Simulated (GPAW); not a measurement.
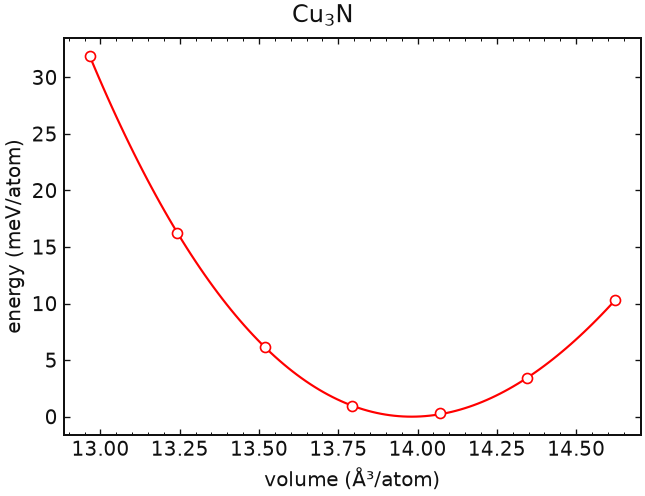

The figure shows the energy against volume for Cu₃N, space group Pm-3m (No. 221).

Starting cell:
```
Cu N
1.0
     3.80700    0.00000    0.00000
     0.00000    3.80700    0.00000
     0.00000    0.00000    3.80700
Cu N
3 1
Direct
  0.00000 0.00000 0.50000
  0.00000 0.50000 0.00000
  0.50000 0.00000 0.00000
  0.00000 0.00000 0.00000
```

Method: PAW DFT in plane waves, on a grid or in atomic orbitals, no spin polarisation; energies at scaled volumes of the given cell, shape and fractions fixed, counted from the fit's minimum, third-order Birch-Murnaghan fit (GPAW 26.7.0). Level: C09-vdW.

k mesh 6×6×6; occupations Fermi–Dirac; smearing width 0.05 eV; potentials GPAW PAW data sets (gpaw data 1.2.1); wave cutoff 800 eV; program settings basis pw.

**What equilibrium volume and bulk modulus follow from the curve?**

A third-order Birch–Murnaghan fit gives V0 = 13.98 Å³/atom, B0 = 121 GPa and B′ = 4.3.

A run of the C09-vdW equation of state behind this (4 atoms in its input) needed 1.9 min on one thread of AMD EPYC 9R45 (Zen 5). The host was shared with other jobs.
